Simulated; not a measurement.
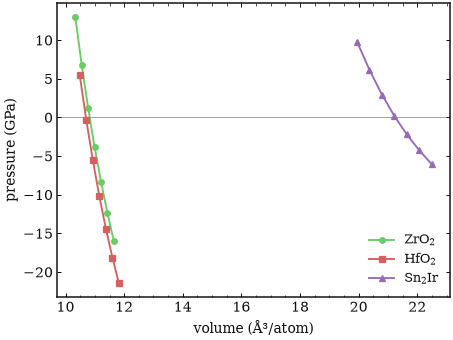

The picture above shows the pressure against volume, with one curve for each compound, for HfO₂, Sn₂Ir and ZrO₂ (all in space group Fm-3m (No. 225)).

Calculation: all-electron LAPW DFT, no spin polarisation; energies at scaled volumes of the given cell, shape and fractions fixed, counted from the fit's minimum, third-order Birch-Murnaghan fit. Level: PBEsol.

| setting | value |
| --- | --- |
| occupations | Fermi–Dirac |
| smearing width | 0.05 eV |
| potentials | all electron LAPW, scalar relativistic |

Settings that differ: ZrO2: k mesh 9×9×9; HfO2: k mesh 9×9×9; Sn2Ir: k mesh 7×7×7.

Order the curves by fitted equilibrium volume, smallest first.

HfO₂ 10.693, ZrO₂ 10.822, Sn₂Ir 21.248 Å³/atom.

Order the curves by fitted bulk modulus, smallest first.

Sn₂Ir 127.2, ZrO₂ 254.2, HfO₂ 265.1 GPa.

The computed values:

ZrO₂:
```
volume (Å³/atom)  pressure (GPa)
           10.33           13.02
           10.55            6.81
           10.77            1.23
           10.99           -3.80
           11.21           -8.32
           11.43          -12.38
           11.65          -16.04
```

HfO₂:
```
volume (Å³/atom)  pressure (GPa)
           10.48            5.50
           10.71           -0.30
           10.93           -5.51
           11.15          -10.18
           11.38          -14.37
           11.60          -18.12
           11.82          -21.48
```

Sn₂Ir:
```
volume (Å³/atom)  pressure (GPa)
           19.94            9.79
           20.37            6.15
           20.79            2.96
           21.22            0.19
           21.64           -2.20
           22.07           -4.25
           22.49           -6.05
```

Time and hardware: 3 timed runs behind this (PBEsol equation of state; inputs of 3 atoms) needed 52 to 77 s of wall time each, on 2 threads of various Arm Neoverse and Intel Xeon processors. The hosts were shared, so the times are rough. The program was a development build.
